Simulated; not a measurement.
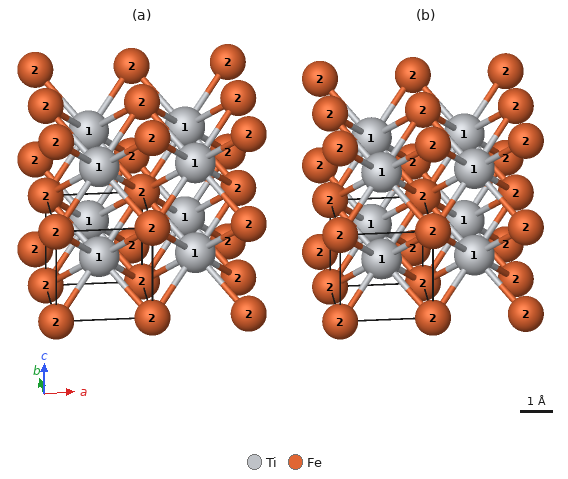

The structure of crystalline TiFe (a generated structure, set up in Pm-3m) (coarse preliminary run) before (left) and after (right) a relaxation, at one scale.

Style: ball-and-stick. Shown: the cell of the calculation, repeated 2 × 2 × 2 with one cell outlined, from a free direction.

Case: Ni → Fe on all its sites, cell and atoms relaxed.

The calculation used DFT PBEsol, scalar-relativistic, plane waves, PAW. Settings: plane-wave cutoff 420 eV; k-point mesh 6 × 6 × 6; occupations gaussian; smearing width 0.1 eV; collinear spin; cell and atoms relaxed; force threshold 0.05 eV/Å; at most 60 steps.

Q: Describe what moved and what it gained.

A: Over 3 accepted moves (4 points after the start) the energy falls by 89.6 meV per atom. All forces vanish by symmetry, so only the cell relaxes. The pressure goes from −18.29 to −0.02 GPa. At 1 point the geometry stayed and the basis and grid were re-selected for the new cell (energy shift of 0.4 meV per atom at most each time). No atom moves by more than 0.005 Å relative to the cell. Cell: a = b = c 3.028 → 2.920 Å (−3.6 %). Volume −10.3 %. Among the contacts that change: Ti1–Ti1 3.028 → 2.920 Å, Ti1–Fe2 2.622 → 2.529 Å. The space group stays Pm-3m (No. 221). Cost: 8.8 s on 1 thread of Intel(R) Xeon(R) Platinum 8488C (Sapphire Rapids), on a shared host, peak memory 0.39 GiB.
